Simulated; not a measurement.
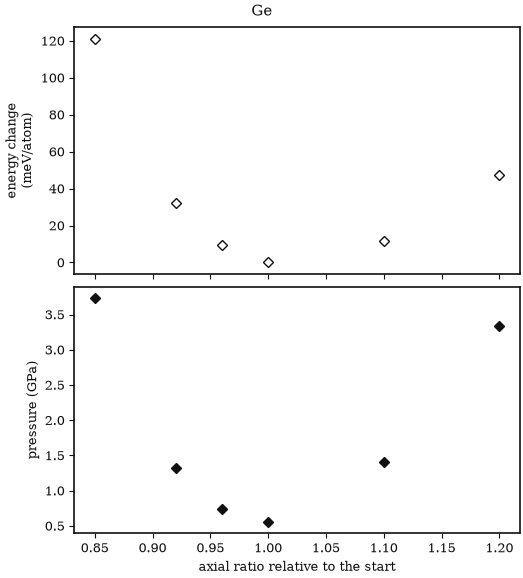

Figure. Energy change and pressure against relative axial ratio for Ge, space group I4_1/amd (No. 141).

The energy change is 121 meV/atom at relative axial ratio 0.85 and 47 meV/atom at 1.20; the lowest computed point is at relative axial ratio 1.00 (0 meV/atom), and no other minimum shows among the points. The pressure goes from 3.734 GPa at relative axial ratio 0.85 to 3.335 GPa at 1.20, not monotonically, with a low of 0.557 GPa at 1.00.

Calculation: deformation of a crystal at fixed volume, lengths along the axis scaled against those across it, fractional coordinates fixed, by plane-wave density functional theory with PAW datasets, free energies less that of the undisturbed cell, pressure positive in compression; scalar-relativistic. Level: r2SCAN, no spin polarisation.

- wave cutoff: 500 eV
- k mesh: 22×22×22
- occupations: Gaussian
- smearing width: 0.15 eV
- k shift: (0, 0, 0) (mesh steps)
- start: as given
- path: tetragonal
- axis direction: (0, 0, 1) (Cartesian unit vector)

Starting cell:
```yaml
crystal:
  lattice:
    - [-2.57449, 2.57449, 1.39741]
    - [2.57449, -2.57449, 1.39741]
    - [2.57449, 2.57449, -1.39741]
  atoms:
    - { symbol: Ge, position: [0.25000, 0.75000, 0.50000] }
    - { symbol: Ge, position: [0.50000, 0.50000, 0.00000] }
```

Keep in mind: reference crystal is not relaxed; the atomic fractions, and in a volume scan the shape, are frozen while scaling, which makes layered, chain and framework solids too stiff.

Cost: 5 of the runs behind this (r2SCAN single point; inputs of 2 atoms) took 2.2 to 3.8 min of wall time each (median 3 min), on one thread of AMD EPYC (Zen 3). Launch command: `dft run input.yaml --threads 1 --pin off --max-ram 2560MiB --backend cpu --events-out ev --progress --plain --runs-dir out`. The hosts were shared, and the program was a development build.
